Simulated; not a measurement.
# Geometry relaxation of SiC$_{20}$ (part 2 of 2)

Continued. System: SiC$_{20}$ (slab, 21 atoms in the cell). Method: DFT LDA, scalar-relativistic, plane waves, PAW, PAW set soft_1, no spin polarisation; cutoff 420 eV, 4×3×1 k-mesh, Gaussian smearing of 0.1 eV. The structure derives from a Materials Project entry. The input holds or restrains some coordinates.

Geometry of the input (Å; fractional positions):
```
8.4678  0.0000  0.0000
-2.1170  8.6125  0.0000
0.0000  0.0000  20.2389
C  0.0783  0.9799  0.1976
C  0.5783  0.9799  0.1976
C  0.4116  0.9799  0.1976
C  0.9116  0.9799  0.1976
C  0.3233  0.9597  0.2574
C  0.8233  0.9597  0.2574
C  0.1566  0.9597  0.2574
C  0.6566  0.9597  0.2574
C  0.0672  0.9395  0.3171
C  0.5672  0.9395  0.3171
C  0.4025  0.9395  0.3171
C  0.9025  0.9395  0.3171
C  0.3116  0.9192  0.3770
C  0.8116  0.9192  0.3770
C  0.1480  0.9192  0.3770
C  0.6480  0.9192  0.3770
C  0.0481  0.9007  0.4318
C  0.5481  0.9007  0.4318
C  0.4022  0.9007  0.4318
C  0.9022  0.9007  0.4318
Si 0.0481  1.4007  0.3790
```

**Output, continued**
```
--- Per-component energies (eV) ---
  E_band       = -992.115204
  E_kinetic    = 1778.988181
  E_local      = -24364.232740  (includes V_loc(G=0)·N_el)
  E_nonlocal   = 519.923724
  E_hartree    = 11207.891660
  E_xc         = -963.778366
  E_vxc        = -1168.746632  (∫ρ·V_xc dr)
  E_paw        = -2335.509177  (= ΣΔE_a)
  E_vpaw       = -173.462542  (= ΣTr[D̂ρ^β])
  E_aug_tail   = 0.000322  (compensation charges beyond the density's cutoff)
  E_efield     = 0.011062  (sawtooth field / dipole correction)
  E_vefield    = -0.374181  (∫n·V_field dr)
  E_ewald      = 8713.918052
  E_core_change = 1.340980  (= ΣΔE_core)
  E_smearing   = -0.161259  (= −TS)
  E_closure    = -0.000000  (closes the sum)
  Σ components = -5441.607562   (vs F -5441.607562, Δ=0.00e0)
--- Forces (eV/Å), atoms counted from 1 ---
  atom   1  C     -6.65041482    -0.15457391     1.12356325
  atom   2  C     -6.67248050    -0.16073033     1.12437917
  atom   3  C      6.67092317    -0.15717761     1.12547969
  atom   4  C      6.65232464    -0.15768192     1.12148363
  atom   5  C     -0.36618463     0.16586078    -1.16163942
  atom   6  C     -0.38471284     0.17422011    -1.17686532
  atom   7  C      0.38009253     0.16903820    -1.17522535
  atom   8  C      0.36678509     0.16877690    -1.15825141
  atom   9  C      0.05544072     0.02348072    -0.00412017
  atom  10  C      0.03773705     0.00229558    -0.00162754
  atom  11  C     -0.03599398     0.00188360    -0.00414733
  atom  12  C     -0.04952291     0.03435212    -0.00110372
  atom  13  C     -0.01677024    -0.00640599    -0.06003882
  atom  14  C     -0.06777016     0.02192279    -0.04107697
  atom  15  C      0.05238450    -0.00959274    -0.06351354
  atom  16  C      0.02855453     0.00691985    -0.04958242
  atom  17  C      0.22080630    -0.03929336     0.11935546
  atom  18  C      0.18088324    -0.01129087     0.09266068
  atom  19  C     -0.18117626    -0.03549789     0.10489656
  atom  20  C     -0.22204881     0.00217357     0.10827340
  atom  21  Si     0.00112898    -0.03866829    -0.02180236
  max |Σ_I F_I| component: 1.10e-3 eV/Å
--- Band table (eV; the first three rows and the last of 7) ---
  k-point 0: bands = ["-22.6074", "-21.3113", "-21.0250", "-20.7222", "-19.5451", "-19.0789", "-18.0011", "-17.2698", "-17.1932", "-16.7383", "-15.7579", "-15.5228", "-15.3368", "-13.9654", "-12.8866", "-12.6657", "-12.6323", "-11.9676", "-11.5324", "-11.0771", "-10.8415", "-10.6770", "-10.4225", "-10.2318", "-10.1086", "-9.2733", "-9.1371", "-9.1016", "-8.9891", "-8.9231", "-8.8235", "-7.4377", "-7.2421", "-6.2877", "-6.1855", "-6.0276", "-5.7083", "-5.2698", "-5.1904", "-4.8555", "-4.0880", "-3.8355", "-3.8298", "-3.7921", "-3.6373", "-3.2026", "-3.0791", "-2.6632", "-2.1976", "-1.8110", "-1.0451", "-0.0367", "0.2137", "0.2153", "0.9658", "1.2342", "1.4585", "1.7161", "2.0247", "2.0796", "2.2746", "2.3509", "2.3692"]
  k-point 1: bands = ["-22.6074", "-21.3113", "-21.0250", "-20.7221", "-19.5451", "-19.0789", "-18.0011", "-17.2697", "-17.1932", "-16.7383", "-15.7579", "-15.5228", "-15.3368", "-13.9654", "-12.8866", "-12.6656", "-12.6323", "-11.9676", "-11.5324", "-11.0771", "-10.8889", "-10.6241", "-10.4225", "-10.2318", "-10.1086", "-9.2733", "-9.1336", "-9.1015", "-8.9924", "-8.9224", "-8.8235", "-7.4377", "-7.2428", "-6.2879", "-6.1876", "-6.0282", "-5.7085", "-5.2696", "-5.1903", "-4.8555", "-4.0869", "-3.8556", "-3.8237", "-3.8222", "-3.6383", "-3.2044", "-3.0794", "-2.6631", "-2.1971", "-1.8110", "-1.0496", "0.2117", "0.2147", "0.3178", "1.1144", "1.2352", "1.3071", "1.6437", "1.7592", "1.9469", "2.1406", "2.3318", "2.4044"]
  k-point 2: bands = ["-22.5171", "-21.8040", "-20.6378", "-20.3970", "-19.9062", "-18.5497", "-18.3569", "-17.8161", "-17.3144", "-16.6550", "-15.6511", "-15.0714", "-14.8029", "-14.1261", "-13.5253", "-12.6035", "-12.5714", "-11.8692", "-11.7455", "-10.8232", "-10.7539", "-10.6984", "-10.6534", "-10.5933", "-9.8241", "-9.7709", "-9.1282", "-9.0210", "-8.8218", "-8.7814", "-8.1647", "-7.9581", "-6.5615", "-6.2918", "-6.1603", "-6.0900", "-5.8418", "-5.7104", "-5.2529", "-4.9939", "-4.3943", "-3.8543", "-3.8315", "-3.8084", "-3.7813", "-2.9990", "-2.8448", "-2.3054", "-2.0267", "-1.4875", "-0.8968", "-0.3601", "0.0228", "0.1518", "1.0733", "1.2775", "1.4394", "1.5931", "1.8001", "1.9424", "2.0170", "2.1778", "2.3228"]
  k-point 6: bands = ["-22.2587", "-22.2356", "-20.4028", "-20.3841", "-19.3854", "-19.3793", "-17.8834", "-17.8683", "-17.3846", "-17.3797", "-14.7331", "-14.7250", "-14.3098", "-14.3012", "-13.8687", "-13.8610", "-11.8008", "-11.7949", "-11.4688", "-11.4570", "-10.8025", "-10.8001", "-10.7381", "-10.3643", "-10.3384", "-9.2925", "-9.2797", "-8.8084", "-8.8062", "-8.5336", "-8.5065", "-7.0044", "-6.9886", "-6.2456", "-6.2188", "-6.1374", "-6.0981", "-5.3257", "-5.3215", "-5.1652", "-5.1590", "-3.8516", "-3.8345", "-3.8199", "-3.3072", "-3.2976", "-2.5277", "-2.5079", "-1.3242", "-1.3106", "-0.5306", "-0.4958", "-0.0153", "-0.0012", "0.7163", "1.1267", "1.3195", "1.4169", "1.7203", "1.9123", "2.0960", "2.1519", "2.3177"]
--- Relaxed structure (2 steps of the walk, 2 accepted, 0 SCFs on fresh bases) ---
  F+E_penalty+E_count = -5441.60756171 eV   max|allowed force component| = 2.180e-2 eV/Å
  atoms:
    - { symbol: C, position: [0.07829854649999995, 0.9798608524999999, 0.1976396664] }
    - { symbol: C, position: [0.5782985463999999, 0.9798608524999999, 0.1976396664] }
    - { symbol: C, position: [0.41163187979999993, 0.9798608524999999, 0.1976396664] }
    - { symbol: C, position: [0.9116318798, 0.9798608524999999, 0.1976396664] }
    - { symbol: C, position: [0.32326375959999987, 0.9597217051, 0.2574185988] }
    - { symbol: C, position: [0.8232637595999999, 0.9597217051, 0.2574185988] }
    - { symbol: C, position: [0.15659709299999997, 0.9597217051, 0.2574185988] }
    - { symbol: C, position: [0.6565970929999999, 0.9597217051, 0.2574185988] }
    - { symbol: C, position: [0.06721586669999996, 0.9395274142, 0.31710151040000006] }
    - { symbol: C, position: [0.5672158666999999, 0.9395274142, 0.31710151040000006] }
    - { symbol: C, position: [0.40254814999999994, 0.9395274606999999, 0.3171013842] }
    - { symbol: C, position: [0.9025481499999999, 0.9395274606999999, 0.3171013842] }
    - { symbol: C, position: [0.3115631202, 0.9192172007, 0.37703595190000005] }
    - { symbol: C, position: [0.8115631201999999, 0.9192172007, 0.37703595190000005] }
    - { symbol: C, position: [0.1480469498, 0.919217117, 0.37703618820000007] }
    - { symbol: C, position: [0.6480469497999999, 0.919217117, 0.37703618820000007] }
    - { symbol: C, position: [0.04808344880000001, 0.90065881, 0.43178595920000007] }
    - { symbol: C, position: [0.5480834487999999, 0.90065881, 0.43178595920000007] }
    - { symbol: C, position: [0.4022483204999999, 0.9006591697999999, 0.43178567800000006] }
    - { symbol: C, position: [0.9022483204999999, 0.9006591697999999, 0.43178567800000006] }
    - { symbol: Si, position: [0.048083448799999984, 1.4006588099999997, 0.3790417662000001] }
```

**Trajectory as extended XYZ (Å, eV, eV/Å), 2 frames, from step=1 to step=2**
```
21
Lattice="8.4678 0.0000 0.0000 -2.1170 8.6125 0.0000 0.0000 0.0000 20.2389" Properties=species:S:1:pos:R:3:forces:R:3 step=1 energy=-5441.60755
C    -1.4113    8.4391    4.0000   -6.6510  -0.1547   1.1243
C     2.8226    8.4391    4.0000   -6.6726  -0.1607   1.1241
C     1.4113    8.4391    4.0000    6.6710  -0.1571   1.1252
C     5.6452    8.4391    4.0000    6.6528  -0.1578   1.1222
C     0.7057    8.2656    5.2099   -0.3655   0.1658  -1.1614
C     4.9396    8.2656    5.2099   -0.3852   0.1743  -1.1770
C    -0.7057    8.2656    5.2099    0.3806   0.1691  -1.1754
C     3.5283    8.2656    5.2099    0.3663   0.1688  -1.1583
C    -1.4198    8.0917    6.4178    0.0554   0.0235  -0.0040
C     2.8142    8.0917    6.4178    0.0373   0.0023  -0.0015
C     1.4198    8.0917    6.4178   -0.0359   0.0019  -0.0041
C     5.6537    8.0917    6.4178   -0.0495   0.0343  -0.0011
C     0.6923    7.9168    7.6308   -0.0168  -0.0064  -0.0602
C     4.9262    7.9168    7.6308   -0.0681   0.0219  -0.0411
C    -0.6923    7.9168    7.6308    0.0525  -0.0096  -0.0636
C     3.5416    7.9168    7.6308    0.0286   0.0069  -0.0494
C    -1.4995    7.7570    8.7389    0.2205  -0.0392   0.1190
C     2.7344    7.7570    8.7389    0.1809  -0.0112   0.0921
C     1.4995    7.7570    8.7388   -0.1811  -0.0355   0.1046
C     5.7334    7.7570    8.7388   -0.2216   0.0022   0.1079
Si   -2.5580   12.0632    7.6714    0.0011  -0.0386  -0.0218
21
Lattice="8.4678 0.0000 0.0000 -2.1170 8.6125 0.0000 0.0000 0.0000 20.2389" Properties=species:S:1:pos:R:3:forces:R:3 step=2 energy=-5441.60756
C    -1.4113    8.4391    4.0000   -6.6504  -0.1546   1.1236
C     2.8226    8.4391    4.0000   -6.6725  -0.1607   1.1244
C     1.4113    8.4391    4.0000    6.6709  -0.1572   1.1255
C     5.6452    8.4391    4.0000    6.6523  -0.1577   1.1215
C     0.7057    8.2656    5.2099   -0.3662   0.1659  -1.1616
C     4.9396    8.2656    5.2099   -0.3847   0.1742  -1.1769
C    -0.7057    8.2656    5.2099    0.3801   0.1690  -1.1752
C     3.5283    8.2656    5.2099    0.3668   0.1688  -1.1583
C    -1.4198    8.0917    6.4178    0.0554   0.0235  -0.0041
C     2.8142    8.0917    6.4178    0.0377   0.0023  -0.0016
C     1.4198    8.0917    6.4178   -0.0360   0.0019  -0.0041
C     5.6537    8.0917    6.4178   -0.0495   0.0344  -0.0011
C     0.6923    7.9168    7.6308   -0.0168  -0.0064  -0.0600
C     4.9262    7.9168    7.6308   -0.0678   0.0219  -0.0411
C    -0.6923    7.9168    7.6308    0.0524  -0.0096  -0.0635
C     3.5416    7.9168    7.6308    0.0286   0.0069  -0.0496
C    -1.4995    7.7570    8.7389    0.2208  -0.0393   0.1194
C     2.7344    7.7570    8.7389    0.1809  -0.0113   0.0927
C     1.4995    7.7570    8.7388   -0.1812  -0.0355   0.1049
C     5.7334    7.7570    8.7388   -0.2220   0.0022   0.1083
Si   -2.5580   12.0632    7.6714    0.0011  -0.0387  -0.0218
```

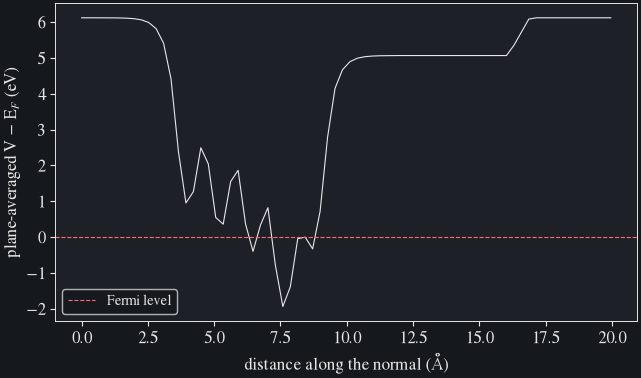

*Plane average of the electrostatic potential energy of an electron across the cell, from the Fermi level.*

The vacuum level lies 5.07 eV above the Fermi level on the upper side and 6.12 eV on the lower.

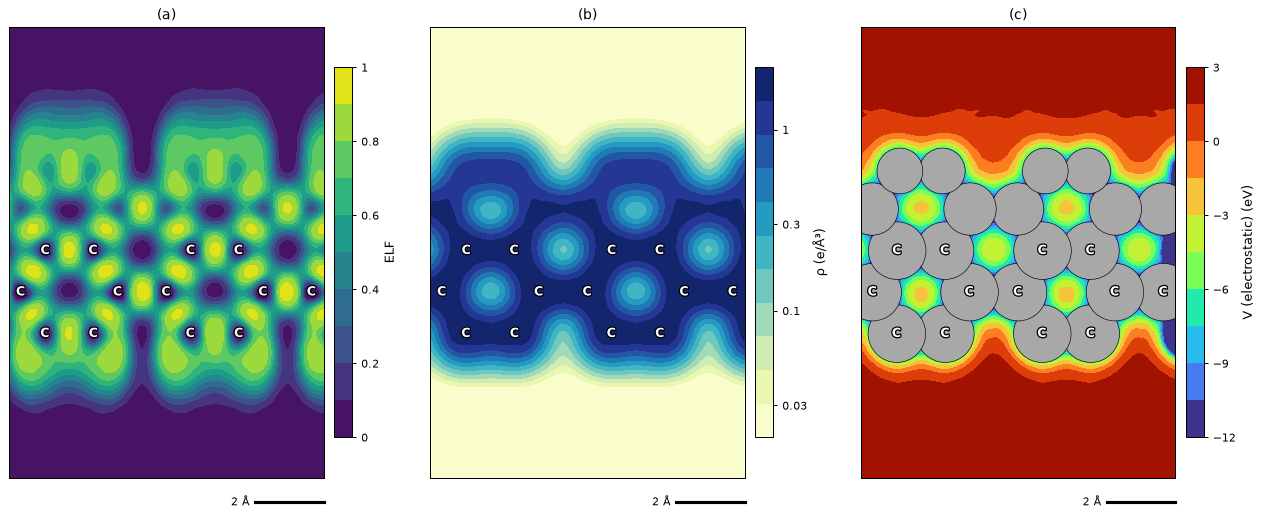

*(a) electron localisation function; (b) valence electron density; (c) electrostatic potential energy of an electron on the (010) plane of the calculation cell, a cut from vacuum to vacuum. Grey discs, where drawn, cover atomic cores.*

C–C (1.39 Å): the density is about 2.1 e/Å³ at the midpoint, a local maximum along the line; the ELF peaks at about 0.95 between the atoms (a covalent bond). C–C (1.41 Å): ρ is about 2.1 e/Å³ halfway, a local maximum along the line; the ELF peaks at about 0.90 between the atoms, which marks a shared electron pair. The density dies away to nearly zero in the vacuum. The plotted fields are those of the smooth pseudo-waves, so they aren't physical inside the PAW spheres.

**Results in brief**

| quantity | value |
| --- | --- |
| outcome | converged under the restraints of the input |
| electrons treated | 84 |
| free energy | −5441.6076 eV |
| work function, top face | 5.07 eV |
| work function, bottom face | 6.12 eV |
| Fermi energy | −3.869 eV |
| gap on the k-point mesh | none (metallic) |
| final volume | 1476.01 Å³ |
| work function (upper face) | 5.07 eV |
| largest force (length of the vector) at the end, held atoms and coordinates included | 6.768 eV/Å |
| wall time | 1.7 min (CPU time 6.5 min) |
| peak memory | 2.1 GiB |

**Notes**

The program warns: the PAW datasets were made with another functional; the exchange-correlation potential is rough where the density is thin.

Hardware used: 4 threads of Arm Neoverse N1. The host was shared, and the program was a development build.
